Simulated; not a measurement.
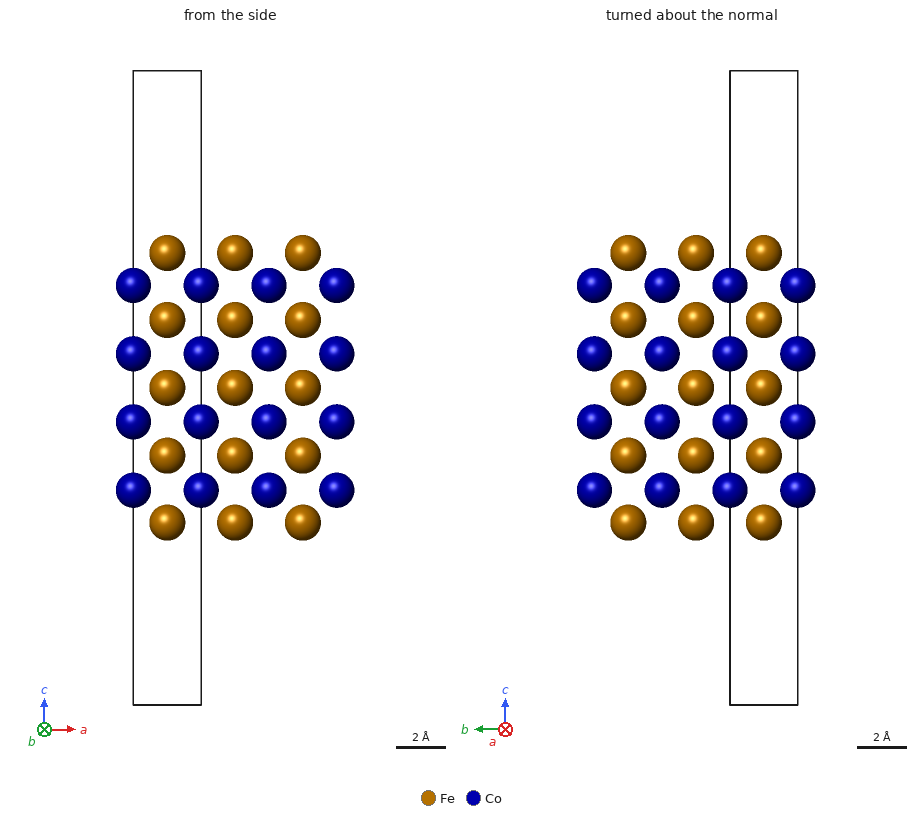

A spheres-only picture of a periodic slab, seen from the side and turned about the normal. The surface normal points up in side views; the box is the simulation cell. 3×3 cells are drawn in the plane, with atoms at the edges repeated.

The cell holds 5 Fe, 4 Co. The slab was cut from bulk FeCo (Pm-3m).

Q: Give the termination of both faces.

A: The top face ends in Fe, the bottom face in Fe. The two faces are alike.

Q: How far does the slab extend along the normal?

A: About 11 Å from the lowest to the highest atom, with about 15 Å of vacuum to the next image.

Q: List the atomic planes from top to bottom.

A: Nine planes: Fe / Co / Fe / Co / Fe / Co / Fe / Co / Fe.

Q: Which crystal face is exposed?

A: (1 0 0).

It goes back to a structure based on an entry of the Crystallography Open Database, from which, or from its relaxed cell, a slab was cut. The atoms were relaxed in a fixed cell with DFT PBEsol, scalar-relativistic, plane waves, PAW.

Timing: the PBEsol relaxation behind this (9 atoms in its input) took 2.4 min on 2 threads of Intel Xeon 6975P-C (Granite Rapids), with a peak memory of 1.2 GiB. The host was shared with other jobs. The program was a development build.
